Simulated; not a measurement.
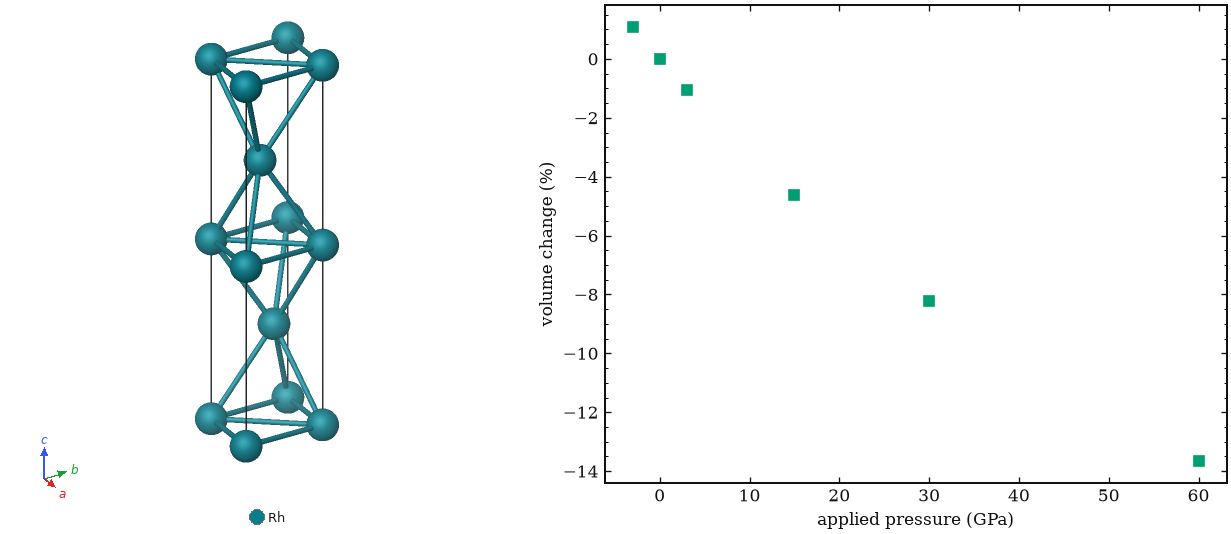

The figure shows the volume change against applied pressure for Rh, space group P6_3/mmc (No. 194). The conventional cell is drawn beside the plot.

Cell as given: a = 2.689 Å, b = 2.689 Å, c = 8.777 Å, α = 90.00°, β = 90.00°, γ = 120.00°; 4 atoms.

How it was computed, with an electronic-structure code: volume, enthalpy and cell of a crystal along a series of hydrostatic pressures at zero temperature, keeping its symmetry; changes are against the given cell; the k mesh follows the cell and the gap; plane waves with PAW datasets, Γ-centred k mesh. Level: r2SCAN, no spin polarisation.

| setting | value |
| --- | --- |
| wave cutoff | 500 eV |
| occupations | Gaussian |
| k mesh at zero pressure | 18×18×6 |
| smearing width at zero pressure | 0.1 eV |

The point at applied pressure 8 GPa is left out of the plot. What does the calculation give there?

| applied pressure (GPa) | volume change (%) |
| --- | --- |
| 8 | −2.63 |

Timing: 7 timed runs behind this (inputs of 4 atoms) needed 73 s to 5.6 min of wall time each (median 3.9 min), on one thread of AMD EPYC (Zen 3) or Intel Xeon 6975P-C (Granite Rapids). Among them: r2SCAN cell relaxation, 73 s. The hosts were shared with other jobs. The program was a development build.
